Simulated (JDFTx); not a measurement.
## NaCl: 6 runs along one coordinate

System: NaCl (Pm-3m, 2 atoms in the cell).
Method: Kohn-Sham DFT of a periodic cell, r2SCAN, SG15-PBE-1.2, no spin polarisation (JDFTx 1.7.0 (patched build)).

The 6 runs differ only in the geometry, by an even scaling of the cell at fixed fractional positions. The structure derives from a Materials Project entry.

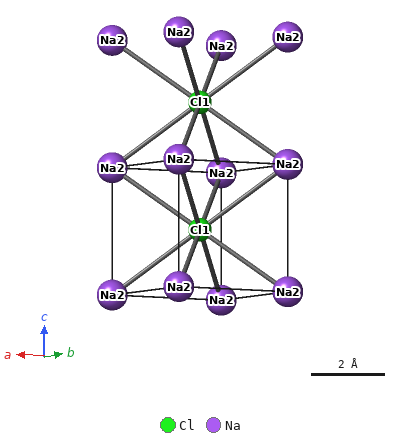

Figure 1. The structure of run 4 (ball-and-stick view of the cell of the calculation, repeated 1 × 1 × 2, seen at an oblique angle; atoms are numbered from 1 in the order of the input). An atom can appear more than once, as a periodic image.

### Input of run 4
```
lattice \
    6.6620102199     0.0000000000     0.0000000000 \
    0.0000000000     6.6620102199     0.0000000000 \
    0.0000000000     0.0000000000     6.6620102199
coords-type Cartesian
ion Cl     3.3310051100     3.3310051100     3.3310051100 1
ion Na     0.0000000000     0.0000000000     0.0000000000 1

ion-species pseudo/Cl.upf
ion-species pseudo/Na.upf
elec-cutoff 40 320
elec-ex-corr mgga-x-r2scan mgga-c-r2scan
kpoint-folding 6 6 6
elec-smearing Fermi 0.0018374661
elec-n-bands 14
electronic-SCF nIterations 100 energyDiffThreshold 1e-09
electronic-minimize nIterations 30 energyDiffThreshold 1e-7
forces-output-coords Cartesian

dump-name run.$VAR
dump End Ecomponents EigStats BandEigs Kpoints Forces Stress
```

Command:
```bash
jdftx -c 2 -i NaCl.in -o NaCl.out
```

Run 5 differs from it as follows:
```diff
-    6.6620102199     0.0000000000     0.0000000000 \
-    0.0000000000     6.6620102199     0.0000000000 \
-    0.0000000000     0.0000000000     6.6620102199
+    6.7052712388     0.0000000000     0.0000000000 \
+    0.0000000000     6.7052712388     0.0000000000 \
+    0.0000000000     0.0000000000     6.7052712388
-ion Cl     3.3310051100     3.3310051100     3.3310051100 1
+ion Cl     3.3526356194     3.3526356194     3.3526356194 1
```

### Results, with one run withheld

| run | volume per atom (Å³) | free energy per atom, from the lowest run given (meV) | pressure (GPa) | gap on the mesh (eV) |
| --- | --- | --- | --- | --- |
| 1 | 20.189 | 2.14 | 1.04 | 4.98 |
| 2 | 20.619 | 0.00 | 0.35 | 4.90 |
| 3 | 21.478 | 0.72 | −0.80 | 4.75 |
| 4 | 21.907 | 3.24 | −1.28 | 4.68 |
| 5 | 22.337 | ? | ? | ? |
| 6 | 22.766 | 11.79 | −2.09 | 4.56 |

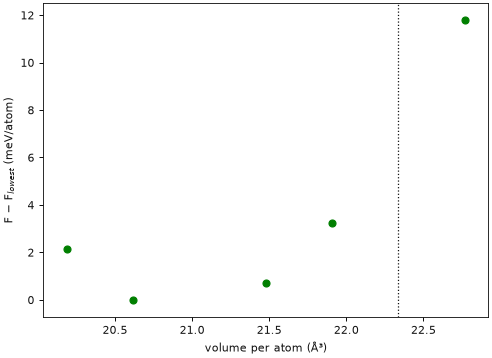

Figure 2. Free energy per atom of the runs given; the dotted line marks run 5.

What should run 5 give?

A cubic polynomial in V^(−2/3) (the Birch–Murnaghan form), fitted to the 5 runs given, misses them by at most 0.01 meV per atom. With x = V^(−2/3) − 0.12990 Å⁻², it reads F = 0.26812 − 841.46 x + 2.4184e+05 x² + 6.3311e+05 x³ (meV per atom). At run 5 it gives 6.97 meV per atom, and the run itself gives 6.99. The slope of the fit gives a pressure −dF/dV of −1.60 GPa there, and the run prints −1.71 GPa. The two needn't agree exactly: the fit is approximate, and the printed stress carries an error of its own. The fit has its minimum at 20.940 Å³ per atom, where V d²F/dV² gives 28.9 GPa: the bulk modulus at this level, since symmetry fixes the shape and the positions. The gap on the mesh goes, without turning, from 4.98 eV in run 1 to 4.56 eV in run 6; run 5 has 4.62 eV. These are gaps of this functional on this mesh, which can miss the band edges; they aren't the measured gap.

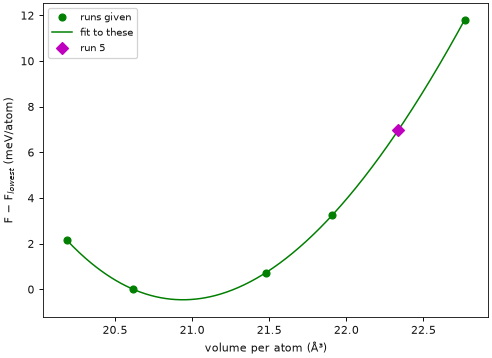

Figure 3. The fit and the withheld run.

### Some lines of the output (run 5)
```
[...]
unit cell volume = 301.473
     Etot =      -57.8949359192435224
        F =      -57.8949359192435224
	HOMO-LUMO gap: +0.169718
	Optical gap  : +0.187009 at state 0 ( [ +0.000000 +0.000000 +0.000000 ] spin 0 )
```

Notes: Points of doubt noted for this run: metagga forces on grid.

Timing: 5 of the runs behind this (r2SCAN equation of state; inputs of 2 atoms) took 83 s to 6.7 min of wall time each (median 5.4 min), on 2 threads of Arm Neoverse V1. The hosts were shared with other jobs, which can slow a run.
